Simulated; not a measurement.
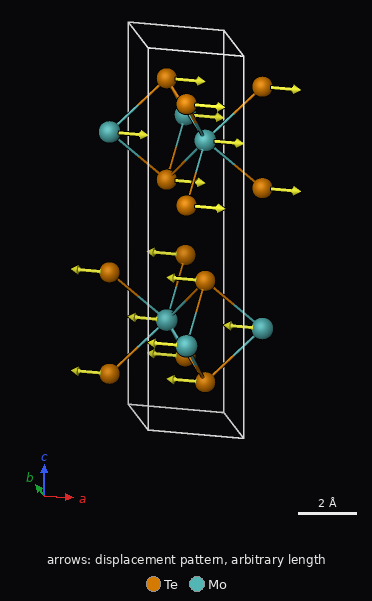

The lowest optical mode of solid Te2Mo, space group P6₃/mmc (No. 194), at the zone centre. The yellow arrows are the displacements of the atoms (eigenvector over the root of the mass), of arbitrary overall length and sign. A ball-and-stick model of the cell of the calculation, seen slightly off an axis.

Method: DFT PBE+D3(BJ), scalar-relativistic, plane waves, PAW. Settings: plane-wave cutoff 420 eV; k-point mesh 12 × 12 × 2; occupations gaussian; smearing width 0.05 eV; no spin polarisation.

Frequencies are those without the non-analytic (LO–TO) term.

Q: Is this crystal at a minimum with respect to the drawn distortion?

A: Yes: this softest mode has a real frequency, and so have all others here. That speaks for this wave vector alone: the rest of the zone isn't judged here. This is the E₂g mode (doubly degenerate; one member of the set is drawn) at 31 cm⁻¹, the lowest optical level, Raman-active by symmetry. All motion is along a; whole layers move rigidly against one another; the kinetic energy is shared as Te 73 %, Mo 27 %.

Run time: a run of the PBE+D3(BJ) phonon calculation behind this took 2.1 min of wall time on 2 threads of Arm Neoverse V1, with a peak memory of 1.1 GiB. Command: `dft run input.yaml --threads 2 --pin off --max-ram 5120MiB --backend cpu --events-out ev --progress --plain --runs-dir out`. The host was shared, so the time is rough. The program was a development build.
